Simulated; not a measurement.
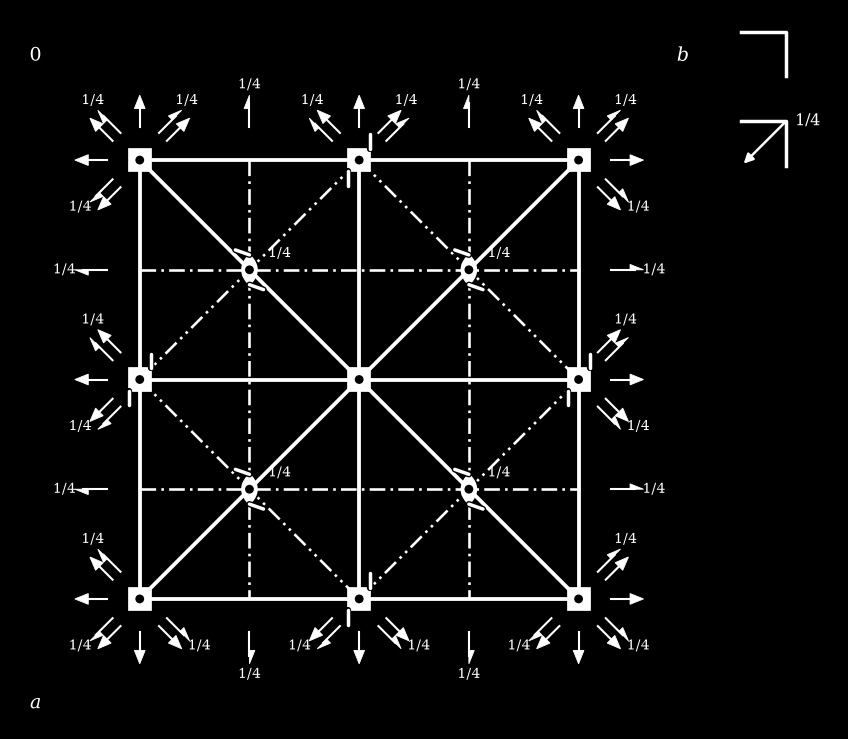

Symmetry elements of a space group, projected down c, computed from the operations of a computed or model structure of composition Hf2Au.

Graphical symbols as in the International Tables (origin upper left, heights as fractions; handed screw axes are marked by their printed symbols).

Give the Hermann–Mauguin symbol and number.

Answer. No. 139, I4/mmm; body-centred tetragonal, point group 4/mmm, 32 general positions a cell.

List the elements shown.

Answer. 4₂ axes along c at (0, 1/2), (1/2, 0); 4 axes along c at (0, 0), (1/2, 1/2); 2₁ axes along c at (1/4, 1/4), (1/4, 3/4), (3/4, 1/4), (3/4, 3/4); inversion centres at (0, 0), (0, 1/2), (1/4, 1/4; c height 1/4), (1/4, 3/4; c height 1/4), (1/2, 0), (1/2, 1/2), (3/4, 1/4; c height 1/4), (3/4, 3/4; c height 1/4); mirror planes holding c and [1 1 0] or [−1 1 0]; e glide planes holding c and [1 1 0] or [−1 1 0]; mirror planes normal to a, at x = 0, 1/2; n glide planes normal to a, at x = 1/4, 3/4; mirror planes normal to b, at y = 0, 1/2; n glide planes normal to b, at y = 1/4, 3/4; a mirror plane normal to c at height 0; an n glide plane normal to c at height 1/4; 2 axes along [1 1 0] at heights 0, 1/4; 2 axes along [−1 1 0] at heights 0, 1/4; 2 axes along a at height 0; 2 axes along b at height 0; 2₁ axes along [1 1 0] at heights 0, 1/4; 2₁ axes along [−1 1 0] at heights 0, 1/4; 2₁ axes along a at height 1/4; 2₁ axes along b at height 1/4. Heights repeat every half period; positions are (a, b) fractions, modulo 1.

Write the general positions (in any order).

Answer. For each centring vector (0, 0, 0), (1/2, 1/2, 1/2):
x, y, z; −x, −y, −z; −y, x, z; y, −x, −z; −x, −y, z; x, y, −z; y, −x, z; −y, x, −z; x, −y, −z; −x, y, z; −y, −x, −z; y, x, z; −x, y, −z; x, −y, z; y, x, −z; −y, −x, z

Run time: a run of the PBE cell relaxation behind this (3 atoms in its input) took 5.2 min of wall time on 2 threads of Arm Neoverse V1, with a peak memory of 1.1 GiB. Command: `dft run input.yaml --threads 2 --pin off --max-ram 5120MiB --backend cpu --events-out ev --progress --plain --runs-dir out`. The host was shared, and the program was a development build.
